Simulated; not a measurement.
Single-point calculation, with input and output: InP

- system: InP (slab, 12 atoms in the cell)
- method: DFT PBE, scalar-relativistic, plane waves, PAW, no spin polarisation

The structure derives from an entry of the Crystallography Open Database. It belongs to a series of runs on one base structure; here: (1 1 0) slab cut from the bulk. Figures and captions count atoms from 1; the log counts them from 0 in places.

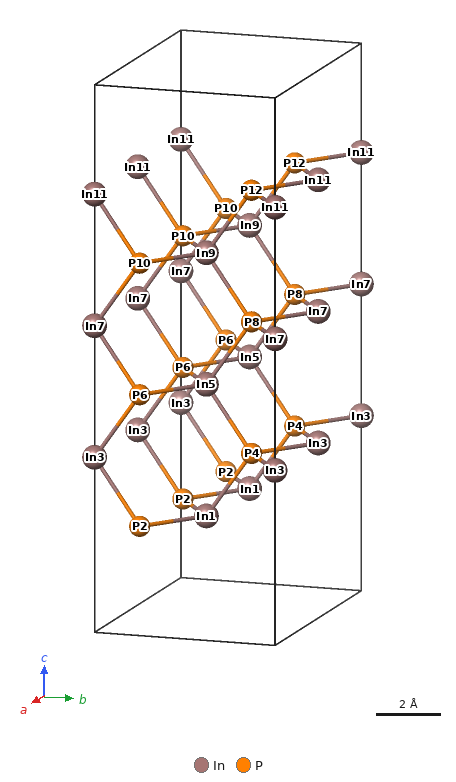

The input geometry (ball-and-stick view of the 2 × 1 repeat of the cell, with the vacuum cut short, seen slightly off an axis; atoms are numbered from 1 in the order of the input). An atom can appear more than once, as a periodic image. Near neighbours in the periodic cell (some may lie outside the picture): In has 3 P at 2.58 Å; P has 3 In at 2.58 Å; In has 4 P at 2.58 Å; P has 4 In at 2.58 Å.

### Results in brief

- outcome: converged
- electrons treated: 108
- free energy: −38121.0460 eV
- vacuum level above the Fermi level, top face: 4.53 eV
- vacuum level above the Fermi level, bottom face: 4.53 eV
- Fermi energy: 0.974 eV
- gap on the k-point mesh: 0.42 eV
- vacuum level above the Fermi level (upper face): 4.53 eV
- largest force (length of the vector): 1.495 eV/Å
- hardware: 1 thread of Intel Xeon @ 2.70GHz, 189 GiB of memory available, shared host
- wall time: 2.2 min
- peak memory: 1 GiB

### Notes

The program warns: the exchange-correlation potential is rough where the density is thin.

### Input file
```yaml
crystal:
  lattice:
    - [4.2144047934, 0.0, 0.0]
    - [0.0, 5.9600684162, 0.0]
    - [0.0, 0.0, 25.5360119836]
  atoms:
    - { symbol: In, position: [0.5, 0.5, 0.2937028697] }
    - { symbol: P, position: [0.0, 0.25, 0.2937028697] }
    - { symbol: In, position: [0.0, 0.0, 0.3762217218] }
    - { symbol: P, position: [0.5, 0.75, 0.3762217218] }
    - { symbol: In, position: [0.5, 0.5, 0.4587405739] }
    - { symbol: P, position: [0.0, 0.25, 0.4587405739] }
    - { symbol: In, position: [0.0, 0.0, 0.5412594261] }
    - { symbol: P, position: [0.5, 0.75, 0.5412594261] }
    - { symbol: In, position: [0.5, 0.5, 0.6237782782] }
    - { symbol: P, position: [0.0, 0.25, 0.6237782782] }
    - { symbol: In, position: [0.0, 0.0, 0.7062971303] }
    - { symbol: P, position: [0.5, 0.75, 0.7062971303] }
basis:
  ecutwfc: 420
kpoints:
  mp_grid: { grid: [8, 6, 1] }
hamiltonian:
  xc: pbe
scf:
  occupations: { method: gaussian, width: 0.05 }
output:
  forces: true
  stress: true
  eigenvalues: true
  write_density: true
  write_potential: true
  elf: true
  volumetric_format: npy
efield:
  axis: 3
  dipole_correction: true
  ramp_width: 0.04
```

Launch command:
```bash
dft run input.yaml --threads 1 --pin off --max-ram 2560MiB --backend cpu --events-out ev --progress --plain --runs-dir out
```

### Output
```
Engine: dft, x86_64-unknown-linux-gnu
Pseudopotentials: kind: paw
Pseudopotential: In, paw, valence charge 13, recommended cutoff 420 eV (normal), In.paw
Pseudopotential: P, paw, valence charge 5, recommended cutoff 420 eV (normal), P.paw
Functional definition: PBE
  parameter kappa = 0.804
  parameter beta = 0.06672455060314922
  exchange = pbe_x(kappa = kappa, mu = beta*pi^2/3)
  correlation = pbe_c(beta = beta)
Crystal: 12 atoms, lattice volume = 641.417 Å³
Basis set: ecut = 420 eV, 12445 PW (Γ), exchange–correlation on 60×80×360 points (8 copies of the dense FFT grid, shifted against one another)
Bands: 66, of which v1, the nominal top of the filled ones, is band 54 counted from 1 (53 counted from 0)
Symmetry: 2 space group operations
k-points: 20 of 48 (time reversal used)
Non-local potential: In, projectors of the file, l = 0: 2, l = 1: 2, l = 2: 2, l = 3: 2
Non-local potential: P, projectors of the file, l = 0: 2, l = 1: 2, l = 2: 2
PAW form: soft (Blöchl's): semilocal exchange-correlation on the pseudo side does not see the compensation charge
PAW one-centre angular grid: In, 590 points (default); XC on 64 Gauss nodes
PAW one-centre angular grid: P, 110 points (default); XC on 64 Gauss nodes
Initial density: superposition of atomic densities (neutral atoms: chi_scale 0, normalization atom), corrected by the library's trained network
Initial wavefunctions: pseudopotential atomic-orbital guess
Functional: x = pbe(κ = 0.804, μ = 0.2195149727645171), c = pbe(β = 0.06672455060314922)
SCF iter   1: F=—  HF=-38121.053086 eV  |F-HF|=—  |Δ(HF+E_count)|=         —  Δρ=1.75e-3  dr2=6.46e-2  ethr=1.77e-3  p=0.000 e·Å  D=3.47e-14 V/Å  ΔV_dip=-0.00 eV  dr2_dipole=1.21e-8  V_vac-E_F(+/−)=4.52/4.52 eV  ⟨swp⟩=8.8  Hψ=6022  notcnv=0  defer=35
efield: sawtooth ramp at fractional position 0.9800 (placed from the atoms, in the widest stretch of the axis that holds none; the zero of the levels goes with the place), width 0.0400; the density the first Hamiltonian is built on has a dipole p = 0.000 e·Å; the dipole correction subtracts the counter field D = 3.47e-14 V/Å, which shifts the + side's vacuum level by -0.00 eV against the − side's; the planar-averaged density in the ramp window peaks in size at 4.3e-6 e/Å³
preconditioner: auto → Resta (q_TF=auto, 2.027 Å⁻¹)  ε∞=2.4  [insulator: Δε(μ)=0.425 eV  Ē_g=12.765 eV  σ=0.050 eV  W_gap=1.00  n_scr=96 (ndim 8)  ℏωp=15.2 eV  f_vac=0.463  D(μ)=0.00/eV (n_scr^D=0)  ε∞_Penn≈2.4  vacuum switching on, ρ_ref=1.2e-2 e/Å³]
SCF iter   2: F=—  HF=-38121.049443 eV  |F-HF|=—  |Δ(HF+E_count)|=   3.64e-3  Δρ=1.02e-3  dr2=4.48e-2  ethr=5.98e-5  p=0.000 e·Å  D=1.84e-5 V/Å  ΔV_dip=-0.00 eV  dr2_dipole=1.45e-7  V_vac-E_F(+/−)=4.59/4.59 eV  ⟨swp⟩=3.0  Hψ=2789  notcnv=0  defer=112
SCF iter   3: F=—  HF=-38121.045360 eV  |F-HF|=—  |Δ(HF+E_count)|=   4.08e-3  Δρ=5.59e-4  dr2=4.96e-3  ethr=4.15e-5  p=-0.000 e·Å  D=-2.06e-5 V/Å  ΔV_dip=0.00 eV  dr2_dipole=2.39e-7  V_vac-E_F(+/−)=4.53/4.52 eV  ⟨swp⟩=2.0  Hψ=1526  notcnv=0  defer=112
SCF iter   4: F=—  HF=-38121.045783 eV  |F-HF|=—  |Δ(HF+E_count)|=   4.23e-4  Δρ=2.50e-4  dr2=7.57e-4  ethr=4.59e-6  p=0.000 e·Å  D=6.63e-5 V/Å  ΔV_dip=-0.00 eV  dr2_dipole=2.56e-6  V_vac-E_F(+/−)=4.53/4.54 eV  ⟨swp⟩=2.0  Hψ=1428  notcnv=0  defer=112
SCF iter   5: F=—  HF=-38121.046034 eV  |F-HF|=—  |Δ(HF+E_count)|=   2.52e-4  Δρ=8.19e-5  dr2=1.34e-4  ethr=7.01e-7  p=-0.001 e·Å  D=-2.67e-4 V/Å  ΔV_dip=0.01 eV  dr2_dipole=4.07e-5  V_vac-E_F(+/−)=4.53/4.53 eV  ⟨swp⟩=2.0  Hψ=1601  notcnv=0  defer=112
SCF iter   6: F=—  HF=-38121.046125 eV  |F-HF|=—  |Δ(HF+E_count)|=   9.03e-5  Δρ=6.51e-5  dr2=5.65e-4  ethr=1.24e-7  p=0.003 e·Å  D=8.99e-4 V/Å  ΔV_dip=-0.02 eV  dr2_dipole=4.59e-4  V_vac-E_F(+/−)=4.52/4.54 eV  ⟨swp⟩=2.9  Hψ=2452  notcnv=0  defer=112  recentre
SCF iter   7: F=—  HF=-38121.046074 eV  |F-HF|=—  |Δ(HF+E_count)|=   5.08e-5  Δρ=3.24e-5  dr2=1.26e-5  ethr=1.24e-7  p=-0.000 e·Å  D=-9.10e-5 V/Å  ΔV_dip=0.00 eV  dr2_dipole=4.77e-6  V_vac-E_F(+/−)=4.53/4.53 eV  ⟨swp⟩=2.0  Hψ=1452  notcnv=0  defer=112
SCF iter   8: F=—  HF=-38121.045971 eV  |F-HF|=—  |Δ(HF+E_count)|=   1.03e-4  Δρ=8.42e-6  dr2=6.12e-7  ethr=1.16e-8  p=-0.000 e·Å  D=-3.58e-6 V/Å  ΔV_dip=0.00 eV  dr2_dipole=7.29e-9  V_vac-E_F(+/−)=4.53/4.53 eV  ⟨swp⟩=2.0  Hψ=1758  notcnv=0  defer=112
SCF iter   9: F=-38121.045972 eV  HF=-38121.045971 eV  |F-HF|=1.03e-7  |Δ(HF+E_count)|=   8.66e-7  Δρ=2.86e-6  dr2=6.58e-8  ethr=9.26e-11  p=-0.000 e·Å  D=-8.30e-7 V/Å  ΔV_dip=0.00 eV  dr2_dipole=3.24e-10  V_vac-E_F(+/−)=4.53/4.53 eV  ⟨swp⟩=19.5  Hψ=13416  notcnv=0
SCF 1 converged in 9 iterations: F = -38121.045972 eV  dr2 = 6.58e-8
  greatest PAW one-centre occupation: 0.982 electrons in one spin orbital (limit 2), on the In atom at site 10 (counted from 0), in its partial waves of l = 2
WARN: The output density's exchange-correlation potential varies sharply where the density is thin. Do not read a vacuum level from v_tot or v_xc, or from such a field of the output density. On a cell that repeats whose density bears no net charge and no dipole along the vacuum's axis use v_es (v_loc + v_h of the components); under efield.dipole_correction with no amplitude use v_es + v_field, which holds any external_charges[].barrier, or the levels of the report's work_function block, which leave it out; under a non-zero efield.amplitude the vacuum is tilted and has no level; on a cell that repeats and bears such a dipole with no correction it is tilted too, and efield.dipole_correction with no amplitude gives each side of its ramp a level where efield: is served; in a cell that repeats whose density bears a net charge (total_charge, or a fill off its count) it is curved and has none; of a slab under crystal.periodic whose density bears no net charge use v_es, which has a level on each side, short of where the two are joined; of another it falls or rises all the way out and has none; of a slab beside external_charges read slab_vacuum_level instead, which it has where they leave it neutral. The grid or the basis barely resolves most such structure, and the values can differ between equally converged runs; as a rule a tighter scf.convergence.dr2_threshold does not remove it. Where the density itself ripples (under the LDA too) a higher basis.ecutwfc lessens it. The files hold the spikes' plane waves up to the density's cutoff. Files: v_tot_of_output_density and the like, and their columns of v_z.tsv (output.write_potential); v_xc_of_output_density and the like, and their columns of v_comp_z.tsv (output.write_potential_components). Measured: with its Gaussian average of σ = 0.25 Å subtracted twice, the exchange-correlation potential is over 0.1 eV at 18 of the grid points where the equally averaged density (valence and model cores) is under 1e-3 e/Å³, and 0.127 eV at the most among them, at an averaged density of 1.7e-8 e/Å³. The input density's (outcome.potential() and, of a run that writes arrays, v_tot and v_xc) is over 0.1 eV, so measured, at 16 points of its own thin density, 0.104 eV at the most. See output.write_potential in the manual, Limitations
SCF converged after 9 iterations
Free energy (F): -38121.045972 eV
Harris-Foulkes:  -38121.045971 eV  (|F-HF|=1.03e-7)
Internal energy: -38121.045972 eV  (E = F + TS)
E sigma→0 (E₀):  -38121.045972 eV
Fermi energy:    0.973582 eV
Dipole field:    D = 0.000013 V/Å  (p = 0.000045 e·Å, saw-weighted, corrected)
Work function:   Φ+ = 4.5290 eV   Φ− = 4.5293 eV
Levels:          The Fermi level and band energies are counted from a zero that moves with the ramp; work functions are not
--- Per-component energies (eV) ---
  E_band       = -970.494336
  E_kinetic    = 1865.805773
  E_local      = -54978.955214  (includes V_loc(G=0)·N_el)
  E_nonlocal   = 2407.007240
  E_hartree    = 26276.743526
  E_xc         = -1652.806526
  E_vxc        = -949.610793  (∫ρ·V_xc dr)
  E_paw        = -28347.457713  (= ΣΔE_a)
  E_vpaw       = -1868.239715  (= ΣTr[D̂ρ^β])
  E_aug_tail   = 0.000171  (compensation charges beyond the density's cutoff)
  E_efield     = 0.000000  (sawtooth field / dipole correction)
  E_vefield    = 0.000000  (∫n·V_field dr)
  E_ewald      = 16308.616770
  E_smearing   = -0.000000  (= −TS)
  E_closure    = 0.000000  (closes the sum)
  Σ components = -38121.045972   (vs F -38121.045972, Δ=0.00e0)
--- Forces (eV/Å), atoms counted from 1 ---
  atom   1  In     0.00000000    -1.02772550     1.08582016
  atom   2  P      0.00000000     0.30920376    -1.03680126
  atom   3  In     0.00000000     0.26285285     0.06528833
  atom   4  P      0.00000000     0.52001894    -0.34745138
  atom   5  In     0.00000000    -0.14504082     0.11112288
  atom   6  P      0.00000000     0.08068953     0.16603240
  atom   7  In     0.00000000    -0.14504194    -0.11111394
  atom   8  P      0.00000000     0.08069157    -0.16604800
  atom   9  In     0.00000000     0.26284978    -0.06527872
  atom  10  P      0.00000000     0.52002095     0.34744442
  atom  11  In     0.00000000    -1.02773203    -1.08582327
  atom  12  P      0.00000000     0.30920241     1.03679127
  max |Σ_I F_I| component: 1.71e-5 eV/Å
--- Stress (GPa, compression-positive) ---
       -0.604915      -0.000000      -0.000000
       -0.000000      -0.596470      -0.000004
       -0.000000      -0.000004       0.170583
  P = ⅓ Tr σ = -0.3436 GPa (-3.436 kbar)
--- Band table (eV; the first three rows and the last of 20) ---
  k-point 0: bands = ["-13.5887", "-13.5857", "-13.5625", "-13.5625", "-13.5231", "-13.4967", "-13.4966", "-13.4733", "-13.4478", "-13.4197", "-13.4153", "-13.3942", "-13.3822", "-13.3703", "-13.3681", "-13.3525", "-13.3359", "-13.3351", "-13.3156", "-13.2939", "-13.2919", "-13.2893", "-13.2871", "-13.2777", "-13.2577", "-13.2572", "-13.1928", "-13.1912", "-13.1894", "-13.1880", "-10.3001", "-9.8119", "-9.1151", "-8.4761", "-8.1839", "-8.1446", "-4.7471", "-4.4859", "-3.9876", "-3.0048", "-2.0834", "-2.0768", "-1.5845", "-1.3993", "-1.2931", "-0.9055", "-0.8882", "-0.3229", "-0.2328", "0.2319", "0.3144", "0.5903", "0.6947", "0.7120", "1.1802", "1.8179", "2.8762", "2.9036", "3.2747", "3.4230", "3.5871", "3.9954", "4.1059", "4.7580", "4.9513", "4.9694"]
  k-point 1: bands = ["-13.5862", "-13.5841", "-13.5633", "-13.5632", "-13.5185", "-13.4967", "-13.4966", "-13.4741", "-13.4469", "-13.4198", "-13.4131", "-13.3914", "-13.3889", "-13.3704", "-13.3684", "-13.3557", "-13.3384", "-13.3378", "-13.3158", "-13.2967", "-13.2937", "-13.2877", "-13.2866", "-13.2815", "-13.2574", "-13.2550", "-13.1921", "-13.1910", "-13.1890", "-13.1876", "-10.2058", "-9.7322", "-9.0735", "-8.5705", "-8.3356", "-8.2758", "-4.4897", "-4.4067", "-4.1119", "-3.3115", "-2.0809", "-1.8193", "-1.7253", "-1.1978", "-1.1585", "-0.8130", "-0.7027", "-0.5405", "-0.2883", "0.1965", "0.4255", "0.4788", "0.5242", "0.7628", "1.5481", "1.7027", "2.7215", "2.9510", "3.1374", "3.3216", "3.5929", "3.7530", "4.1069", "4.8636", "5.1847", "5.2273"]
  k-point 2: bands = ["-13.5810", "-13.5803", "-13.5653", "-13.5653", "-13.5054", "-13.4967", "-13.4967", "-13.4777", "-13.4440", "-13.4249", "-13.4085", "-13.4006", "-13.3838", "-13.3707", "-13.3690", "-13.3632", "-13.3433", "-13.3428", "-13.3160", "-13.3057", "-13.2920", "-13.2874", "-13.2871", "-13.2871", "-13.2560", "-13.2520", "-13.1909", "-13.1905", "-13.1881", "-13.1872", "-9.9328", "-9.5104", "-9.0062", "-8.9853", "-8.5504", "-8.4835", "-4.4126", "-4.2761", "-3.7035", "-3.6569", "-2.7302", "-1.7871", "-1.2257", "-1.0460", "-0.9226", "-0.6035", "-0.4913", "-0.2183", "-0.1844", "-0.0218", "0.2132", "0.2204", "0.5809", "0.5856", "1.6083", "1.6435", "2.6983", "2.7807", "3.2231", "3.3243", "3.4837", "3.6517", "4.2625", "4.5708", "5.2187", "5.3220"]
  k-point 19: bands = ["-13.5767", "-13.5766", "-13.5653", "-13.5653", "-13.5259", "-13.5258", "-13.5112", "-13.5112", "-13.4389", "-13.4388", "-13.3960", "-13.3959", "-13.3685", "-13.3685", "-13.3579", "-13.3579", "-13.3195", "-13.3195", "-13.3103", "-13.3103", "-13.2874", "-13.2874", "-13.2734", "-13.2734", "-13.2638", "-13.2638", "-13.2083", "-13.2083", "-13.1678", "-13.1678", "-8.8011", "-8.8011", "-8.4846", "-8.4846", "-7.8583", "-7.8583", "-4.6811", "-4.6811", "-4.5608", "-4.5608", "-4.3317", "-4.3317", "-1.9313", "-1.9313", "-1.7473", "-1.7473", "-1.1182", "-1.1182", "-0.8668", "-0.8668", "-0.3323", "-0.3323", "0.4522", "0.4522", "1.4804", "1.4804", "3.2225", "3.2225", "4.2553", "4.2553", "4.9636", "4.9636", "5.0731", "5.0731", "5.3905", "5.3905"]
```

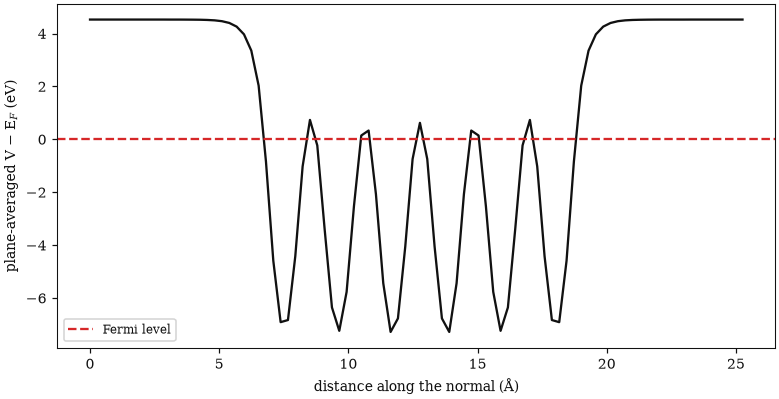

Plane average of the electrostatic potential energy of an electron across the cell, from the Fermi level. The vacuum level lies 4.53 eV above the Fermi level.

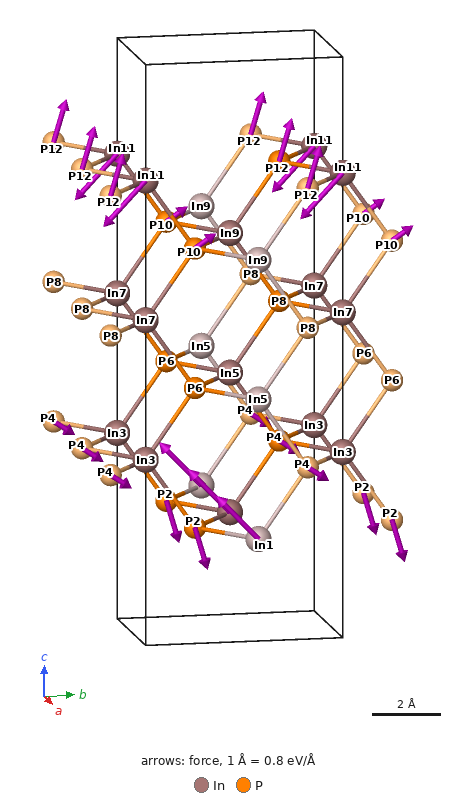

Forces on the atoms as pink arrows (ball-and-stick view of the cell of the calculation, with the vacuum cut short, seen slightly off an axis; neighbours outside the cell are drawn fainter; atoms are numbered from 1 in the order of the input). The largest act on In1, In11 (1.50 eV/Å); P2, P12 (1.08 eV/Å); P4, P10 (0.63 eV/Å). The geometry is not a stationary point of this energy.

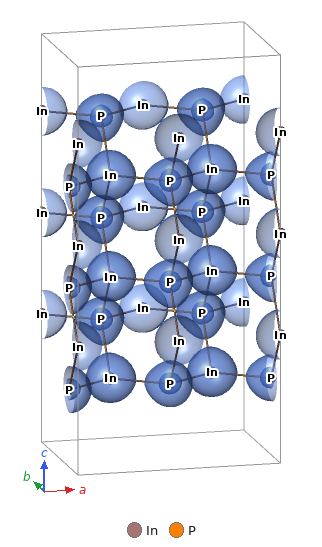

Isosurface of the valence pseudo-density at 0.5 e/Å³ (blue), seen slightly off an axis. Sticks mark near contacts. At this value the density breaks into separate islands; it holds about 65 % of the electrons treated as valence (semicore included). It is pinched off along the In–P (2.58 Å) contacts. On the grid the lowest density along these lines, outside the cores, is 0.42 e/Å³ (In–P, 2.58 Å). In a PAW calculation such maps are meaningful between the atoms, not at the nuclei.

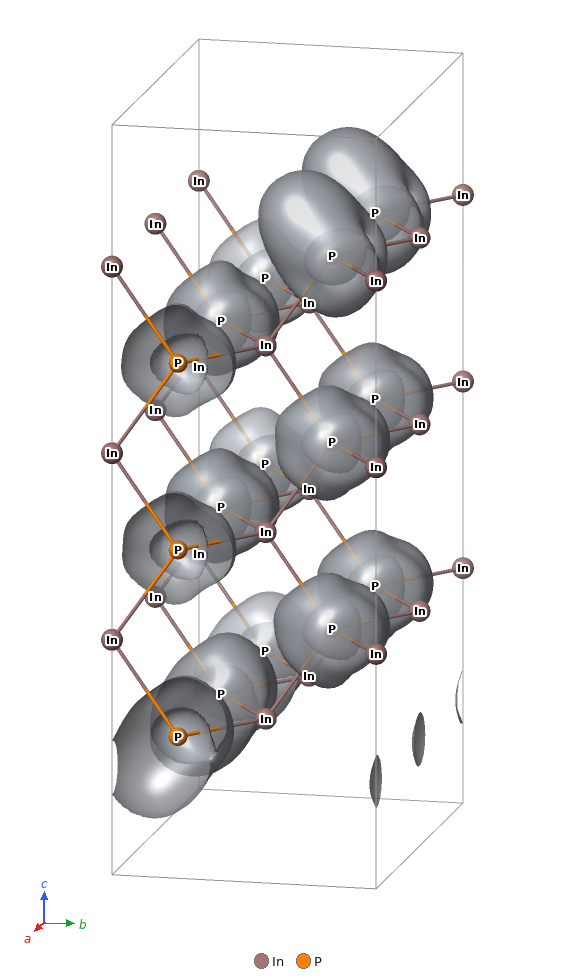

Isosurface of the ELF at 0.7 (grey), seen slightly off an axis. Only the valence region is drawn (cores and ρ < 0.01 e/Å³ removed). Sticks mark near contacts. Values along some short contacts: In–P (2.58 Å): the ELF is about 0.55 at the midpoint.
